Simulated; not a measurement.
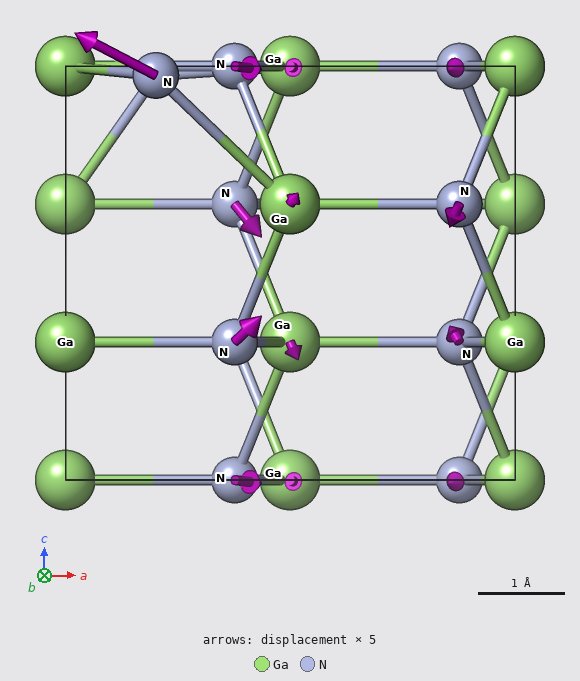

A relaxation of a defect cell of composition Ga$_{6}$N$_{7}$. The starting structure is drawn; purple arrows show the displacements, 5 times their true length.

The picture is a ball-and-stick view of the cell of the calculation, seen along the b axis.

Case: N interstitial, charge +0, atoms relaxed.

All numbers below come from DFT PBE, scalar-relativistic, plane waves, PAW.

The input:
```yaml
crystal:
  lattice:
    - [0.0, 0.0, 5.2431684095]
    - [4.8275562239, -2.7871908853, 0.0]
    - [-1.0e-10, 5.5743817708, 0.0]
  atoms:
    - { symbol: Ga, position: [0.4991348631, 0.3333333333, 0.3333333333] }
    - { symbol: Ga, position: [0.4991348631, 0.0, 0.6666666667] }
    - { symbol: Ga, position: [0.4991348631, 0.6666666667, 1.0] }
    - { symbol: Ga, position: [0.9991348631, 0.0, 0.3333333333] }
    - { symbol: Ga, position: [0.9991348631, 0.6666666667, 0.6666666667] }
    - { symbol: Ga, position: [0.9991348631, 0.3333333333, 1.0] }
    - { symbol: "N", position: [0.8758651369, 0.3333333333, 0.3333333333] }
    - { symbol: "N", position: [0.8758651369, 0.0, 0.6666666667] }
    - { symbol: "N", position: [0.8758651369, 0.6666666667, 1.0] }
    - { symbol: "N", position: [0.3758651369, 0.0, 0.3333333333] }
    - { symbol: "N", position: [0.3758651369, 0.6666666667, 0.6666666667] }
    - { symbol: "N", position: [0.3758651369, 0.3333333333, 1.0] }
    - { symbol: "N", position: [0.200640354, 0.002238102, -0.022425528], spin: 1.0 }
basis:
  ecutwfc: 420
  xc_grid: 2
kpoints:
  mp_grid: { grid: [3, 3, 3], shift: [0.0, 0.0, 0.0] }
hamiltonian:
  xc: pbe
scf:
  occupations: { method: gaussian, width: 0.02 }
output:
  forces: true
  stress: false
  eigenvalues: true
  populations: true
  write_density: true
  write_potential: true
  elf: true
  volumetric_format: npy
magnetization:
  spin_polarized: true
relax:
  adjacent_minimum: "off"
  f_tol: 0.02
  max_steps: 60
```

Command:
```bash
dft run input.yaml --threads 4 --pin off --max-ram 10240MiB --backend cpu --events-out ev --progress --plain --runs-dir out
```

Atoms of which element are displaced furthest, and by how much?

Nitrogen: up to 0.23 Å, against 0.05 Å for gallium.

Describe the change and its energy.

The energy falls by 0.639 eV per cell of the calculation in 5 geometry steps. The largest force component goes from 2 to 0.0029 eV/Å. The largest move is that of N13, 0.23 Å along [−2 0 1]. Largest moves by element: N 0.23 Å, Ga 0.05 Å. The cell doesn't change. Some distances before and after: Ga2–N13 2.331 → 2.541 Å, Ga4–N13 2.253 → 2.048 Å, Ga1–N13 2.476 → 2.541 Å, Ga4–N10 1.975 → 2.039 Å. Bond angles that change, for instance: N12–Ga6–N13 59.4° → 67.4°, Ga4–N13–Ga5 95.5° → 103.5°, N11–Ga5–N13 59.7° → 67.4°.

Limits of the set-up: the periodic images lie only 5.2 Å apart, so the values are limited by the cell's size.

Cost: a run of the PBE relaxation behind this (13 atoms in its input) needed 41 s on 4 threads of Intel Xeon Platinum 8488C (Sapphire Rapids), with a peak memory of 0.7 GiB. The host was shared, and the program was a development build.
